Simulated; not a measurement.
## Run report: Cs$_{2}$SnI$_{6}$, band-structure calculation

Cs$_{2}$SnI$_{6}$ (Fm-3m, 9 atoms in the cell), computed with DFT PBE, scalar-relativistic, plane waves, PAW, no spin polarisation.

The structure derives from an entry of the Crystallography Open Database.

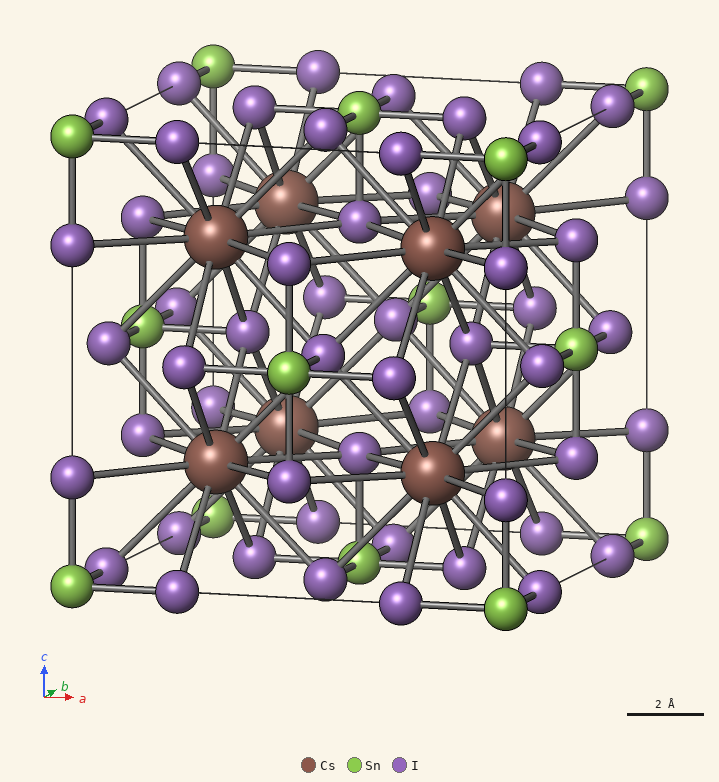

*The structure as given in the input (ball-and-stick view of the cell 4 times as large as that of the calculation, set on its symmetry axes, seen slightly off an axis). An atom can appear more than once, as a periodic image.*

Near neighbours in the periodic cell (some may lie outside the picture): Cs has 12 I at 4.26 Å; Sn has 6 I at 2.91 Å; I has 4 Cs at 4.26 Å and 1 Sn at 2.91 Å.

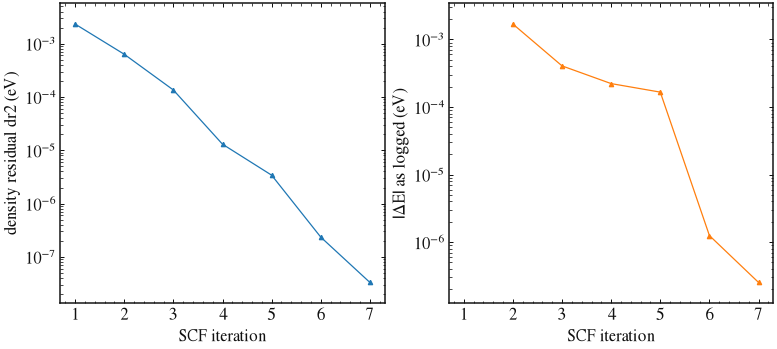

*Convergence of the self-consistent field: density residual dr2 and size of the energy change against the SCF iteration.*

The residual falls at every step.

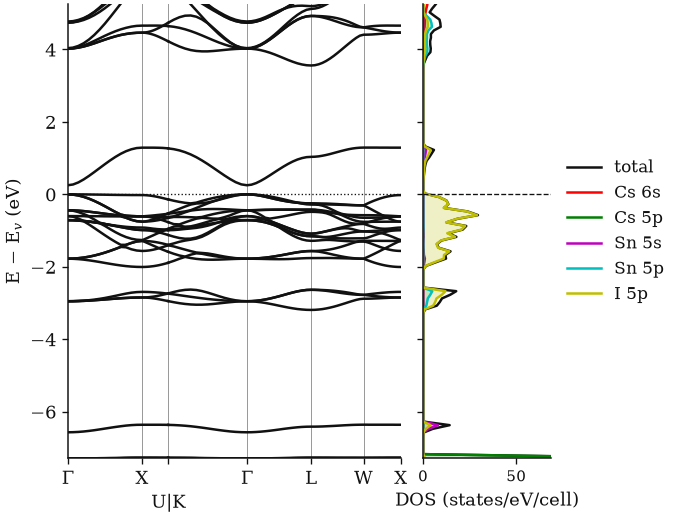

*Band structure along Γ–X–U|K–Γ–L–W–X and density of states (projected on Löwdin-orthogonalised atomic shells), with energies from the valence-band top.*

There is a gap of 0.25 eV on this path, direct, at Γ.

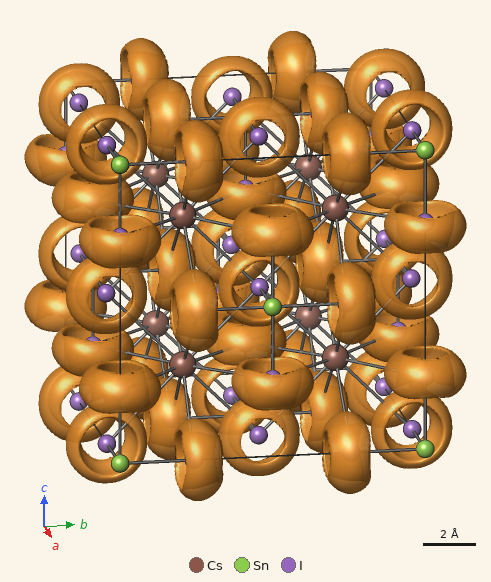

*Isosurface of the electron localisation function at 0.75 (orange), seen slightly off an axis. Core shells and regions of very low density are left out. Sticks mark near contacts. The outline is the cell set on symmetry axes.*

Along the contacts the grid gives the following. Sn–I (2.91 Å): the ELF is about 0.65 at the midpoint. Cs–I (4.26 Å): the ELF peaks at about 0.85 in the valence shell of I, 1.3 Å from its nucleus, and drops to about 0 between the two atoms (ionic bonding with no shared pair). The plotted fields are those of the smooth pseudo-waves, so they aren't physical inside the PAW spheres.

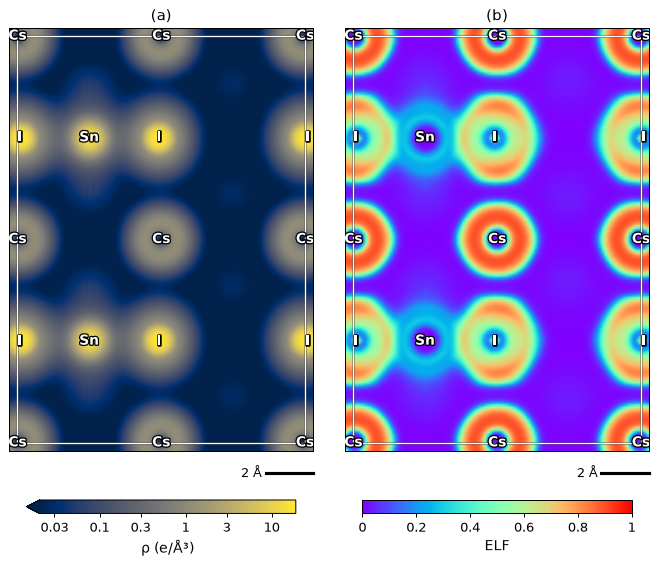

*(a) valence charge density (pseudo); (b) ELF on the (101) plane of the conventional cell.*

Atoms in the plane: Cs, Sn and I. Sn–I (2.91 Å): ρ at the midpoint is about 0.34 e/Å³; the ELF is about 0.65 at the midpoint. Cs–I (4.26 Å): ρ at the midpoint is about 0.03 e/Å³; the ELF peaks at about 0.85 in the valence shell of I, 1.4 Å from its nucleus, and drops to about 0 between the two atoms, as expected for two separate closed shells. Away from the nuclei the density in this plane falls to 0.003 e/Å³ at its lowest. The strong features right at Cs lie inside the PAW spheres (semicore, d or f shells) and say nothing about bonding.

The input and output of the run follow.

Input
```yaml
crystal:
  lattice:
    - [0.0, 6.0185601854, 6.0185601854]
    - [6.0185601854, 0.0, 6.0185601854]
    - [6.0185601854, 6.0185601854, 0.0]
  atoms:
    - { symbol: Cs, position: [0.25, 0.25, 0.25] }
    - { symbol: Cs, position: [0.75, 0.75, 0.75] }
    - { symbol: Sn, position: [0.0, 0.0, 0.0] }
    - { symbol: I, position: [0.758158124, 0.241841876, 0.241841876] }
    - { symbol: I, position: [0.241841876, 0.758158124, 0.241841876] }
    - { symbol: I, position: [0.241841876, 0.758158124, 0.758158124] }
    - { symbol: I, position: [0.758158124, 0.241841876, 0.758158124] }
    - { symbol: I, position: [0.241841876, 0.241841876, 0.758158124] }
    - { symbol: I, position: [0.758158124, 0.758158124, 0.241841876] }
basis:
  ecutwfc: 420
kpoints:
  mp_grid: { grid: [6, 6, 6] }
  band_path:
    path:
      - [[0.0, 0.0, 0.0], [0.5, 0.0, 0.5], [0.625, 0.25, 0.625]]
      - [[0.375, 0.375, 0.75], [0.0, 0.0, 0.0], [0.5, 0.5, 0.5], [0.5, 0.25, 0.75], [0.5, 0.0, 0.5]]
    npoints: 14
hamiltonian:
  xc: pbe
scf:
  occupations: { method: gaussian, width: 0.01 }
  n_extra_bands: 22
output:
  forces: true
  stress: true
  eigenvalues: true
  populations: true
  dos: { projected: true, de: 0.02, nscf_kmesh: { grid: [9, 9, 9] } }
  bader: true
  write_density: true
  write_potential: true
  elf: true
  volumetric_format: npy
```

Launched with:
```bash
dft run input.yaml --threads 4 --pin off --max-ram 10240MiB --backend cpu --events-out ev --progress --plain --runs-dir out
```

Log
```
scf.n_extra_bands = 22 over 67 filled bands (N_el = 134.0): the run solves 89 bands
Engine: dft, x86_64-unknown-linux-gnu
Pseudopotentials: kind: paw
Pseudopotential: Cs, paw, valence charge 9, recommended cutoff 420 eV (normal), Cs.paw
Pseudopotential: Sn, paw, valence charge 14, recommended cutoff 420 eV (normal), Sn.paw
Pseudopotential: I, paw, valence charge 17, recommended cutoff 420 eV (normal), I.paw
Functional definition: PBE
  parameter kappa = 0.804
  parameter beta = 0.06672455060314922
  exchange = pbe_x(kappa = kappa, mu = beta*pi^2/3)
  correlation = pbe_c(beta = beta)
Crystal: 9 atoms, lattice volume = 436.021 Å³
Basis set: ecut = 420 eV, 8609 PW (Γ), exchange–correlation on 120×120×120 points (8 copies of the dense FFT grid, shifted against one another)
Bands: 89, of which v1, the nominal top of the filled ones, is band 67 counted from 1 (66 counted from 0)
Symmetry: 48 space group operations
Space group: Fm-3m (ITA 225), of the structure as read, at distance tolerance 7.6e-5 Å
k-points: 16 of 216
Non-local potential: Cs, projectors of the file, l = 0: 3, l = 1: 2, l = 2: 2, l = 3: 2
Non-local potential: Sn, projectors of the file, l = 0: 2, l = 1: 2, l = 2: 2, l = 3: 2
Non-local potential: I, projectors of the file, l = 0: 2, l = 1: 2, l = 2: 2, l = 3: 2
PAW form: soft (Blöchl's): semilocal exchange-correlation on the pseudo side does not see the compensation charge
PAW one-centre angular grid: Cs, 194 points (default); XC on 64 Gauss nodes
PAW one-centre angular grid: Sn, 590 points (default); XC on 64 Gauss nodes
PAW one-centre angular grid: I, 590 points (default); XC on 64 Gauss nodes
Initial density: superposition of atomic densities (neutral atoms: chi_scale 0, normalization atom), corrected by the library's trained network
Initial wavefunctions: pseudopotential atomic-orbital guess
Functional: x = pbe(κ = 0.804, μ = 0.2195149727645171), c = pbe(β = 0.06672455060314922)
SCF iter   1: F=—  HF=-62451.523815 eV  |F-HF|=—  |Δ(HF+E_count)|=         —  Δρ=7.19e-4  dr2=2.33e-3  ethr=1.77e-3  ⟨swp⟩=7.8  Hψ=6723  notcnv=0  defer=124
preconditioner: auto → Resta (q_TF=auto, 2.241 Å⁻¹)  ε∞=2.7  [insulator: Δε(μ)=0.261 eV  Ē_g=10.722 eV  σ=0.010 eV  W_gap=1.00  n_scr=64 (ndim 8)  ℏωp=13.8 eV  f_vac=0.110  D(μ)=0.00/eV (n_scr^D=0)  ε∞_Penn≈2.7]
SCF iter   2: F=—  HF=-62451.522122 eV  |F-HF|=—  |Δ(HF+E_count)|=   1.69e-3  Δρ=3.53e-4  dr2=6.32e-4  ethr=1.74e-6  ⟨swp⟩=3.0  Hψ=3460  notcnv=0  defer=270
SCF iter   3: F=—  HF=-62451.522528 eV  |F-HF|=—  |Δ(HF+E_count)|=   4.06e-4  Δρ=1.69e-4  dr2=1.35e-4  ethr=4.72e-7  ⟨swp⟩=2.0  Hψ=1703  notcnv=0  defer=270
SCF iter   4: F=—  HF=-62451.522750 eV  |F-HF|=—  |Δ(HF+E_count)|=   2.22e-4  Δρ=4.63e-5  dr2=1.30e-5  ethr=1.00e-7  ⟨swp⟩=2.0  Hψ=1812  notcnv=0  defer=270
SCF iter   5: F=—  HF=-62451.522916 eV  |F-HF|=—  |Δ(HF+E_count)|=   1.66e-4  Δρ=1.76e-5  dr2=3.41e-6  ethr=9.71e-9  ⟨swp⟩=2.9  Hψ=2725  notcnv=0  defer=270
SCF iter   6: F=—  HF=-62451.522918 eV  |F-HF|=—  |Δ(HF+E_count)|=   1.25e-6  Δρ=4.43e-6  dr2=2.35e-7  ethr=2.55e-9  ⟨swp⟩=2.0  Hψ=1746  notcnv=0  defer=270
SCF iter   7: F=-62451.522918 eV  HF=-62451.522918 eV  |F-HF|=9.90e-10  |Δ(HF+E_count)|=   2.53e-7  Δρ=2.57e-6  dr2=3.32e-8  ethr=7.46e-11  ⟨swp⟩=23.1  Hψ=13529  notcnv=0
SCF 1 converged in 7 iterations: F = -62451.522918 eV  dr2 = 3.32e-8
  greatest PAW one-centre occupation: 0.999 electrons in one spin orbital (limit 2), on the I atom at site 6 (counted from 0), in its partial waves of l = 2
NSCF: frozen V_eff on 86 k-points
NSCF: frozen V_eff on 35 k-points
SCF converged after 7 iterations
Free energy (F): -62451.522918 eV
Harris-Foulkes:  -62451.522918 eV  (|F-HF|=9.90e-10)
Internal energy: -62451.522918 eV  (E = F + TS)
E sigma→0 (E₀):  -62451.522918 eV
Fermi energy:    3.700021 eV
--- Per-component energies (eV) ---
  E_band       = -2711.419131
  E_kinetic    = 1601.045906
  E_local      = -16225.340165  (includes V_loc(G=0)·N_el)
  E_nonlocal   = -516.100247
  E_hartree    = 8223.646761
  E_xc         = -1496.318697
  E_vxc        = -1116.313018  (∫ρ·V_xc dr)
  E_paw        = -43171.121227  (= ΣΔE_a)
  E_vpaw       = -2902.012895  (= ΣTr[D̂ρ^β])
  E_aug_tail   = -0.000089  (compensation charges beyond the density's cutoff)
  E_ewald      = -10867.335160
  E_smearing   = -0.000000  (= −TS)
  E_closure    = 0.000000  (closes the sum)
  Σ components = -62451.522918   (vs F -62451.522918, Δ=0.00e0)
--- Forces (eV/Å), atoms counted from 1 ---
  atom   1  Cs     0.00000000    -0.00000000    -0.00000000
  atom   2  Cs     0.00000000     0.00000000    -0.00000000
  atom   3  Sn     0.00000000    -0.00000000     0.00000000
  atom   4  I     -0.00252430    -0.00000000     0.00000000
  atom   5  I      0.00000000    -0.00252430     0.00000000
  atom   6  I      0.00252430     0.00000000    -0.00000000
  atom   7  I     -0.00000000     0.00252430    -0.00000000
  atom   8  I     -0.00000000    -0.00000000    -0.00252430
  atom   9  I      0.00000000    -0.00000000     0.00252430
  max |Σ_I F_I| component: 2.60e-18 eV/Å
--- Stress (GPa, compression-positive) ---
        0.001106       0.000000       0.000000
        0.000000       0.001106       0.000000
        0.000000       0.000000       0.001106
  P = ⅓ Tr σ = 0.0011 GPa (0.011 kbar)
--- Band table (eV; the first three rows and the last of 16) ---
  k-point 0: bands = ["-40.1457", "-40.1453", "-40.1453", "-40.1453", "-40.1452", "-40.1452", "-40.0931", "-40.0931", "-40.0931", "-40.0926", "-40.0926", "-40.0926", "-40.0925", "-40.0925", "-40.0925", "-40.0921", "-40.0921", "-40.0921", "-39.9423", "-39.9422", "-39.9422", "-39.9422", "-39.9421", "-39.9421", "-39.9416", "-39.9416", "-39.9414", "-39.9414", "-39.9414", "-39.9411", "-17.7781", "-17.7781", "-17.7378", "-17.7378", "-17.7378", "-16.9062", "-16.9042", "-8.3281", "-7.6661", "-7.6661", "-7.6661", "-7.3841", "-7.3841", "-3.7542", "-3.7542", "-3.7542", "-3.7219", "-3.7219", "-3.7219", "-2.9966", "0.6219", "0.6219", "0.6219", "1.7967", "1.7967", "1.7967", "2.8615", "2.8615", "2.8615", "2.9727", "2.9727", "3.1340", "3.1340", "3.1340", "3.5741", "3.5741", "3.5741", "3.8255", "7.5982", "7.5982", "7.5982", "7.6110", "8.3131", "8.3131", "8.3467", "8.8677", "8.8677", "8.8677", "9.4844", "9.4844", "9.4844", "10.5882", "10.5882", "11.3576", "11.3576", "11.3576", "11.5373", "12.1188", "12.1188"]
  k-point 1: bands = ["-40.1457", "-40.1453", "-40.1453", "-40.1453", "-40.1452", "-40.1452", "-40.0930", "-40.0930", "-40.0930", "-40.0927", "-40.0926", "-40.0926", "-40.0925", "-40.0925", "-40.0925", "-40.0921", "-40.0921", "-40.0921", "-39.9423", "-39.9422", "-39.9422", "-39.9422", "-39.9421", "-39.9421", "-39.9415", "-39.9415", "-39.9414", "-39.9414", "-39.9414", "-39.9411", "-17.7781", "-17.7781", "-17.7378", "-17.7378", "-17.7378", "-16.9061", "-16.9043", "-8.3126", "-7.6934", "-7.6566", "-7.6566", "-7.3965", "-7.3965", "-3.7490", "-3.7490", "-3.7408", "-3.7206", "-3.7206", "-3.7158", "-2.9591", "0.5596", "0.6869", "0.6869", "1.7866", "1.8356", "1.8356", "2.7780", "2.7780", "2.8511", "2.8511", "2.8716", "2.8991", "3.1474", "3.1474", "3.4890", "3.4890", "3.5229", "4.0723", "7.4987", "7.8203", "7.8203", "7.8450", "8.4674", "8.4674", "8.5047", "9.0236", "9.0465", "9.0465", "9.4619", "9.5560", "9.5560", "10.5366", "10.5366", "11.1759", "11.4172", "11.4172", "11.7389", "11.9360", "11.9360"]
  k-point 2: bands = ["-40.1456", "-40.1453", "-40.1452", "-40.1452", "-40.1452", "-40.1452", "-40.0930", "-40.0930", "-40.0930", "-40.0927", "-40.0926", "-40.0926", "-40.0925", "-40.0925", "-40.0924", "-40.0922", "-40.0922", "-40.0921", "-39.9423", "-39.9422", "-39.9422", "-39.9422", "-39.9422", "-39.9422", "-39.9415", "-39.9415", "-39.9414", "-39.9414", "-39.9414", "-39.9412", "-17.7781", "-17.7781", "-17.7378", "-17.7378", "-17.7378", "-16.9057", "-16.9046", "-8.2773", "-7.7519", "-7.6344", "-7.6344", "-7.4246", "-7.4246", "-3.7367", "-3.7367", "-3.7198", "-3.7198", "-3.7150", "-3.7031", "-2.8816", "0.4400", "0.8414", "0.8414", "1.7889", "1.9363", "1.9363", "2.4801", "2.5481", "2.5481", "2.6271", "2.6271", "3.0005", "3.1516", "3.1516", "3.3674", "3.3674", "3.3945", "4.4385", "7.2665", "8.2669", "8.2669", "8.3612", "8.7472", "8.7896", "8.7896", "9.4481", "9.4858", "9.4858", "9.6768", "9.6768", "9.7213", "10.5102", "10.5102", "10.9200", "11.5700", "11.5700", "11.6683", "11.9259", "11.9295"]
  k-point 15: bands = ["-40.1456", "-40.1453", "-40.1453", "-40.1453", "-40.1452", "-40.1452", "-40.0930", "-40.0929", "-40.0928", "-40.0926", "-40.0926", "-40.0926", "-40.0925", "-40.0925", "-40.0925", "-40.0923", "-40.0922", "-40.0921", "-39.9423", "-39.9422", "-39.9422", "-39.9422", "-39.9422", "-39.9421", "-39.9415", "-39.9415", "-39.9414", "-39.9414", "-39.9414", "-39.9412", "-17.7781", "-17.7781", "-17.7378", "-17.7378", "-17.7378", "-16.9053", "-16.9049", "-8.2349", "-7.7051", "-7.6781", "-7.6769", "-7.4887", "-7.4038", "-3.7154", "-3.7149", "-3.7124", "-3.7086", "-3.7038", "-3.7016", "-2.7877", "0.6999", "0.7604", "0.8374", "1.6733", "1.9550", "2.1618", "2.2903", "2.4595", "2.5276", "2.5672", "2.6525", "2.8160", "2.8653", "2.9303", "2.9955", "3.0902", "3.4195", "4.8648", "7.9959", "8.1188", "8.2256", "9.4342", "9.5020", "9.6173", "9.6358", "9.6590", "9.7531", "9.7661", "10.2168", "10.3865", "10.5769", "10.6048", "10.6201", "10.6950", "10.7462", "10.8243", "11.0438", "11.0671", "11.0698"]
--- Löwdin populations: 9 sites ---
  site symbol       q [e]
     0     Cs      8.2807
     1     Cs      8.2807
     2     Sn     13.4591
     3      I     17.2814
     4      I     17.2814
     5      I     17.2814
     6      I     17.2814
     7      I     17.2814
     8      I     17.2814
  spilling = 0.002172 (of n_electrons = 134.000000)
--- Bader charges: 9 sites ---
  site symbol  charge [e]  shift [e]
     0     Cs      0.8494     0.0000
     1     Cs      0.8494     0.0000
     2     Sn      1.2094     0.0006
     3      I     -0.4847     0.0001
     4      I     -0.4847     0.0001
     5      I     -0.4847     0.0001
     6      I     -0.4847     0.0001
     7      I     -0.4847     0.0001
     8      I     -0.4847     0.0001
  estimated error of the sums over rays = 8.4e-4 e
```

File bader_charges.tsv
```
# site	symbol	x_ang	y_ang	z_ang	partial_charge_e	electrons	volume_ang3	relative_density_drop	shared_charge_e	partial_wave_shift_e
# quadrature_error_electrons = 8.4e-4
0	Cs	3.0093	3.0093	3.0093	0.84940	54.15060	44.23	-	0.84940	0.00000
1	Cs	9.0278	9.0278	9.0278	0.84940	54.15060	44.23	-	0.84940	0.00000
2	Sn	0.0000	0.0000	0.0000	1.20939	48.79061	19.11	-	1.20939	0.00058
3	I	2.9111	6.0186	6.0186	-0.48470	53.48470	53.99	-	-0.48470	0.00010
4	I	6.0186	2.9111	6.0186	-0.48470	53.48470	53.99	-	-0.48470	0.00010
5	I	9.1260	6.0186	6.0186	-0.48470	53.48470	53.99	-	-0.48470	0.00010
6	I	6.0186	9.1260	6.0186	-0.48470	53.48470	53.99	-	-0.48470	0.00010
7	I	6.0186	6.0186	2.9111	-0.48470	53.48470	53.99	-	-0.48470	0.00010
8	I	6.0186	6.0186	9.1260	-0.48470	53.48470	53.99	-	-0.48470	0.00010
```

File populations.tsv
```
# site	symbol	l	j	q
# orbitals = lowdin
# n_electrons = 134.000000
# spilling = 0.002172
0	Cs	0_5S	-	1.998064
0	Cs	0_6S	-	0.286159
0	Cs	1_5P	-	5.996448
1	Cs	0_5S	-	1.998064
1	Cs	0_6S	-	0.286159
1	Cs	1_5P	-	5.996448
2	Sn	0_5S	-	1.394455
2	Sn	1_5P	-	2.065100
2	Sn	2_4D	-	9.999536
3	I	0_5S	-	1.931493
3	I	1_5P	-	5.350304
3	I	2_4D	-	9.999613
4	I	0_5S	-	1.931493
4	I	1_5P	-	5.350304
4	I	2_4D	-	9.999613
5	I	0_5S	-	1.931493
5	I	1_5P	-	5.350304
5	I	2_4D	-	9.999613
6	I	0_5S	-	1.931493
6	I	1_5P	-	5.350304
6	I	2_4D	-	9.999613
7	I	0_5S	-	1.931493
7	I	1_5P	-	5.350304
7	I	2_4D	-	9.999613
8	I	0_5S	-	1.931493
8	I	1_5P	-	5.350304
8	I	2_4D	-	9.999613
```

Key numbers

```tsv
quantity	value
outcome	converged
space group (tolerance 0.01 Å)	Fm-3m (225)
electrons treated	134
free energy	−62451.5229 eV
Fermi energy	3.700 eV
gap on the k-point mesh	0.25 eV
gap on the band path	0.25 eV
pressure	0.00 GPa
largest force (length of the vector)	0.003 eV/Å
hardware	4 threads of Intel Xeon (Sapphire Rapids), 64 GiB of memory available, shared host
wall time	61 s (CPU time 3.9 min)
peak memory	2.3 GiB
```

Notes

Spin-orbit coupling is left out, which matters for I.
